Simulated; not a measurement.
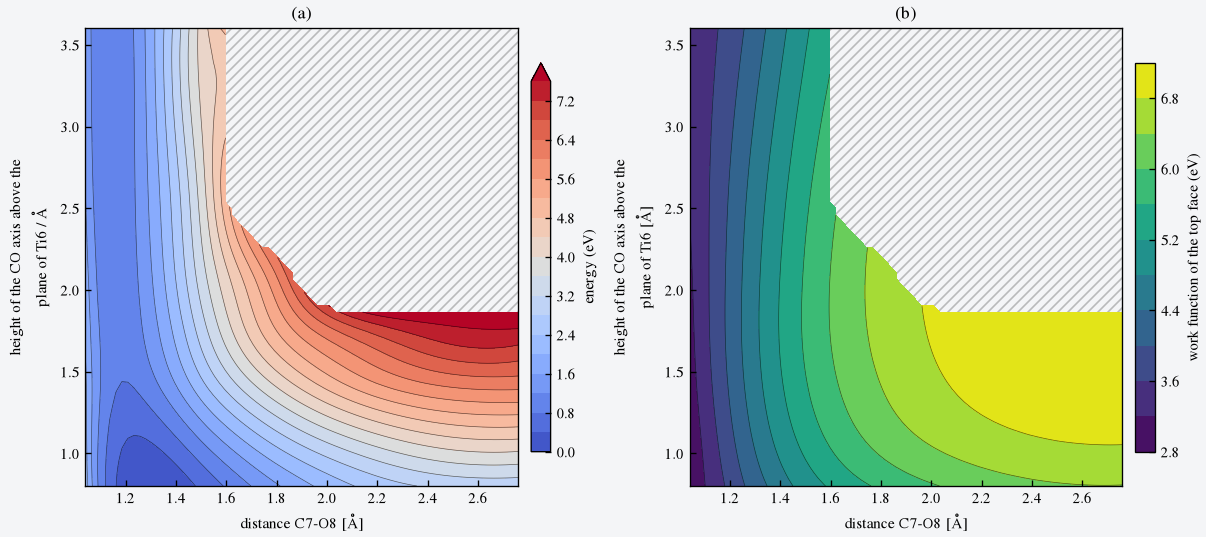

CO on a Ti(111) slab cut from the Im-3m phase, its upper half relaxed before the scan (6 atoms of substrate and one adsorbate in a 1 × 1 cell). CO lies flat over one site of a rigid substrate while its bond length and height are varied; it sits over a bridge site, heights counted from the top plane, its axis along a direction equivalent to the long diagonal of the hexagonal surface cell. First axis: distance C7-O8. Second axis: height of the CO axis above the plane of Ti6. The grid has 8 × 8 points. At 15 points there is no value (left out: too close to the surface, or the stretched molecule far from it). Points are written as (first, second). All energies are given in eV relative to the lowest grid point. The runs have no spin polarisation; a magnetic state may lie lower. Theory: DFT PBE, scalar-relativistic, plane waves, PAW. Settings: cutoff 420 eV, k-mesh 6×6×1, gaussian smearing 0.1 eV, no spin polarisation.

Panel (a) is the energy and panel (b) the computed work function of the top face on the same grid.

In the figure: filled contours, one colour for all values above the top of the scale, hatched blanks where no value was computed. Between grid points the surface is interpolated.

Q: How does the work function of the top face vary over the map, and what is it at the lowest grid point?

A: Leaving out the highest fifth of the energies, it runs from 2.89 eV at (1.040 Å, 0.80 Å) to 6.58 eV at (2.077 Å, 1.12 Å). At the lowest grid point, (1.284 Å, 0.80 Å), it is 4.12 eV. That point lies on the edge of the scan.

PAW datasets: the set soft_1.

Run time: the run behind this (8 atoms in its input) took 38 min of wall time on one thread of Arm Neoverse V1. Command: `dft run input.yaml --threads 1 --pin off --max-ram 3072MiB --backend cpu --events-out ev --progress --plain --runs-dir out`. The host was shared, and the program was a development build.
